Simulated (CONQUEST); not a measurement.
# A series of single points on MoSe₂

System: MoSe₂ (P6₃/mmc, 12 atoms in the cell).
Method: Kohn-Sham DFT of a periodic cell, PBEsol, PseudoDojo NC PBEsol, no spin polarisation (CONQUEST 1.3).

The 7 runs differ only in the geometry, by an even scaling of the cell at fixed fractional positions. The structure derives from an entry of the Crystallography Open Database.

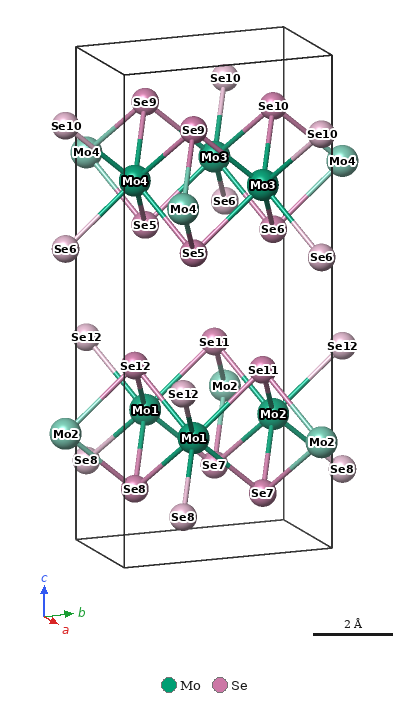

Figure 1. The structure of run 4 (ball-and-stick view of the cell of the calculation, seen slightly off an axis; neighbours outside the cell are drawn fainter; atoms are numbered from 1 in the order of the input).

## Input of run 4
```
IO.Title MoSe2
IO.Coordinates coords.dat
IO.FractionalAtomicCoords T
IO.Iprint 2
IO.Iprint_init 1
General.NumberOfSpecies 2
General.PseudopotentialType hamann
AtomMove.TypeOfRun static
AtomMove.FullStress T
Grid.PointsAlongX 32
Grid.PointsAlongY 60
Grid.PointsAlongZ 128
DM.SolutionMethod diagon
Diag.MPMesh T
Diag.GammaCentred T
Diag.MPMeshX 5
Diag.MPMeshY 3
Diag.MPMeshZ 2
Diag.kT 0.00183747
minE.SCTolerance 1e-6
SC.MaxIters 100
IO.AtomChargeOutput T
SC.KerkerPreCondition T
SC.KerkerFactor 0.3
SC.LinearMixingFactor 0.3
%block ChemicalSpeciesLabel
1 95.940 Mo
2 78.960 Se
%endblock
```

Command:
```bash
Conquest
```

Lattice vectors (Å) and fractional positions of run 4:
```
   3.288000    0.000000    0.000000
   0.000000    5.694983    0.000000
   0.000000    0.000000   12.900000
Mo  0.000000  0.333333  0.250000
Mo  0.500000  0.833333  0.250000
Mo  0.000000  0.666667  0.750000
Mo  0.500000  0.166667  0.750000
Se  0.000000  0.333333  0.625000
Se  0.500000  0.833333  0.625000
Se  0.000000  0.666667  0.125000
Se  0.500000  0.166667  0.125000
Se  0.000000  0.333333  0.875000
Se  0.500000  0.833333  0.875000
Se  0.000000  0.666667  0.375000
Se  0.500000  0.166667  0.375000
```

Run 2 has the same physical settings and fractional positions; its lattice vectors (Å) are:
```
   3.243562    0.000000    0.000000
   0.000000    5.618014    0.000000
   0.000000    0.000000   12.725654
```

## Results, with one run withheld

```csv
run,volume per atom (Å³),"free energy per atom, from the lowest run given (meV)",pressure (GPa),gap on the mesh (eV)
1,18.922,104.91,17.65,0.82
2,19.324,?,?,?
3,19.727,37.05,9.76,0.86
4,20.129,16.85,6.35,0.87
5,20.532,4.80,3.22,0.89
6,20.935,0.00,0.63,0.90
7,21.337,1.35,−1.71,0.91
```

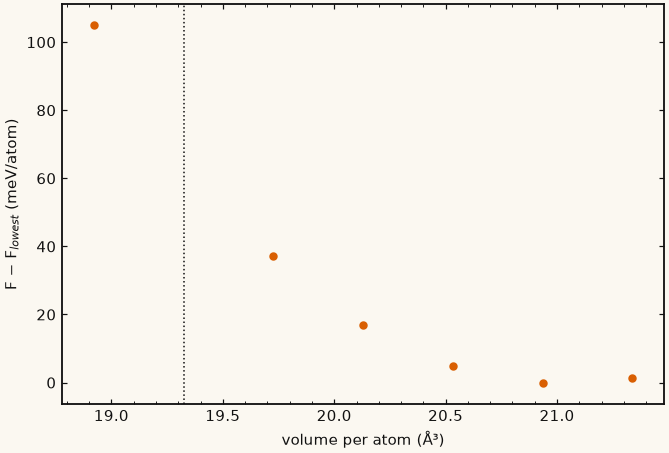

Figure 2. Free energy per atom of the runs given; the dotted line marks run 2.

Estimate the energy of run 2 from the others.

A cubic polynomial in V^(−2/3) (the Birch–Murnaghan form), fitted to the 6 runs given, misses them by at most 0.10 meV per atom. With x = V^(−2/3) − 0.13466 Å⁻², it reads F = 12.949 + 7745.3 x + 1.1428e+06 x² + 3.0797e+06 x³ (meV per atom). At run 2 it gives 66.01 meV per atom, and the run itself gives 65.99. The slope of the fit gives a pressure −dF/dV of 13.45 GPa there, and the run prints 13.32 GPa. The two needn't agree exactly: the fit is approximate, and the printed stress carries an error of its own. The fit has its minimum at 21.037 Å³ per atom, where V d²F/dV² gives 130 GPa. Cell shape and fractional positions are held, so this is the stiffness under even scaling; the relaxed bulk modulus wasn't computed and can be far lower in a crystal of layers, chains or molecules like this one. The gap on the mesh goes, without turning, from 0.82 eV in run 1 to 0.91 eV in run 7; run 2 has 0.84 eV. These are gaps of this functional on this mesh, which can miss the band edges; they aren't the measured gap.

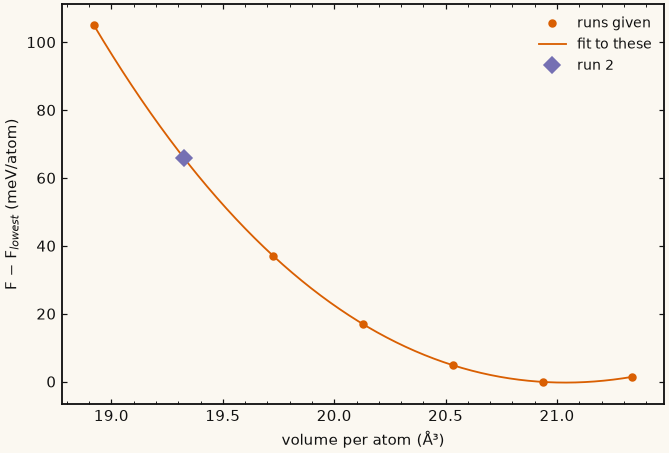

Figure 3. The fit and the withheld run.

## Some lines of the output (run 2)
```
[...]
          DFT Total Energy                 :     -1250.085965498610221 Ha
          Free Energy (E-TS)               :     -1250.085984237623734 Ha
          DFT Total Energy                 :     -1250.085975019890839 Ha
          Free Energy (E-TS)               :     -1250.085983579155481 Ha
          DFT Total Energy                 :     -1250.085981981285158 Ha
          Free Energy (E-TS)               :     -1250.085983559482656 Ha
          DFT Total Energy                 :     -1250.085982216594857 Ha
          Free Energy (E-TS)               :     -1250.085983470945848 Ha
          DFT Total Energy                 :     -1250.085982649442030 Ha
          Free Energy (E-TS)               :     -1250.085983460644911 Ha
          DFT Total Energy                 :     -1250.085982652045914 Ha
      | Free Energy as E-TS      =     -1250.085983460644911 Ha
      |* DFT total energy        =     -1250.085982652045914 Ha
    force: Average pressure:     13.31738931 GPa
```

Notes: With a small basis of atomic orbitals these values can differ much from converged plane-wave results.

Time and hardware: 7 timed runs behind this (PBEsol equation of state) needed 2.8 to 3.1 min of wall time each (median 2.9 min), on one thread of Intel Xeon Platinum 8488C (Sapphire Rapids). The hosts were shared with other jobs.
